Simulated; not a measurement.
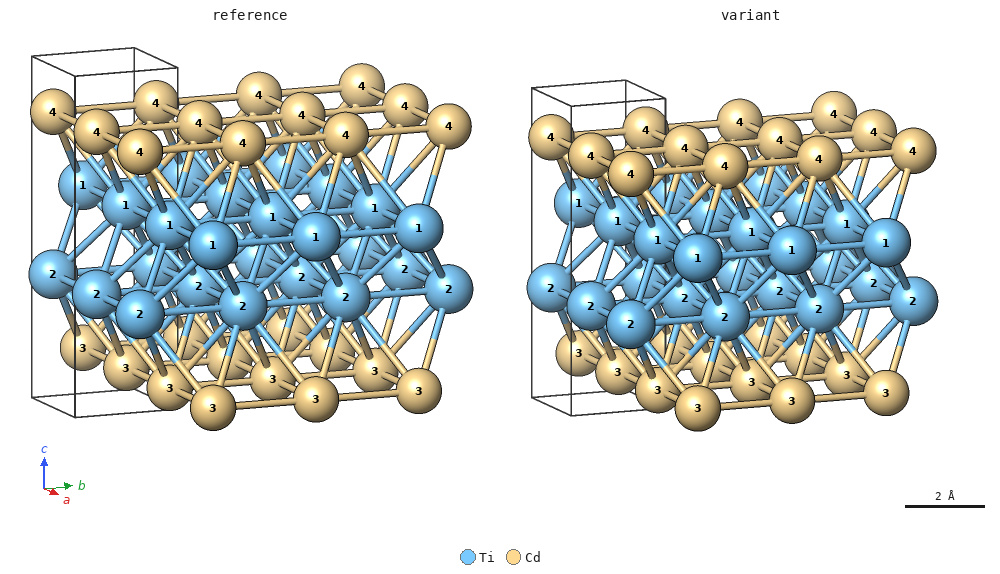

Left: crystalline TiCd (set up in P4/nmm). Right: the same structure after one change, at the same scale. Style: ball-and-stick. Shown: the cell of the calculation, repeated 3 × 3 × 1 with one cell outlined, slightly off an axis.

The calculation used DFT PBEsol, scalar-relativistic, plane waves, PAW. (plane-wave cutoff 420 eV; occupations gaussian; smearing width 0.1 eV; no spin polarisation) The k-mesh is chosen for each cell (14×14×6, 16×16×6).

The crystal is put under a hydrostatic pressure of 50 GPa. Cell and atoms are relaxed at that pressure.

Question: What does the change do?

Answer: The energy rises by 522 meV per atom. (The two runs use different k-meshes.) The pressure goes from 0.0 to 50.0 GPa. It is metallic before and after. The volume changes by −23.9 %, with a = b 2.857 → 2.617 Å (−8.4 %), c 8.908 → 8.081 Å (−9.3 %). The largest moves relative to the cell, 0.047 Å, are those of Ti1 and Ti2. Ti2 goes along −c. Largest moves by element: Ti 0.047 Å, Cd 0.028 Å. Some distances before and after: Cd–Cd 3.120 → 2.799 Å, Cd–Ti 3.053 → 2.767 Å, Ti–Ti 2.857 → 2.617 Å, Cd–Cd 2.857 → 2.617 Å. The space group stays P4/nmm (No. 129).

Of two of the runs behind this (inputs of 4 atoms), the shorter took 2.2 min of wall time and the longer 2.5 min, on one thread of Arm Neoverse V1. Among them: PBEsol cell relaxation, 2.2 min. The hosts were shared, so the times are rough. The program was a development build.
